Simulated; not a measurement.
Scan of the smearing width.
The run: AlNi$_{3}$ (Fm-3m, 4 atoms in the cell), by DFT r2SCAN, scalar-relativistic, plane waves, PAW; cutoff 500 eV, 14×14×14 k-mesh, no spin polarisation, Methfessel–Paxton smearing.
ΔE is the free energy less its value at the smallest setting, 0.01 eV.
Values: 0.5 eV, 0.3 eV, 0.05 eV and 0.01 eV.

Question: How do the results converge (to 1 meV/atom)?

Answer: The free energy is within 1 meV/atom of the smallest setting's value from 0.05 eV down. It is off by +14 meV/atom at 0.5 eV and +2.6 meV/atom at 0.3 eV.

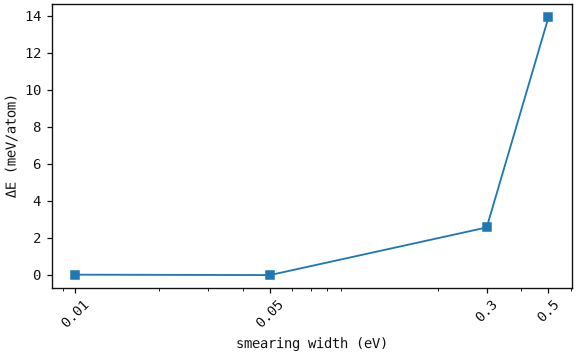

Timing: 4 timed runs behind this (r2SCAN single point; inputs of 4 atoms) took 20 to 25 s of wall time each, on one thread of virtual AMD Turin (Zen 5). The hosts were shared, and the program was a development build.
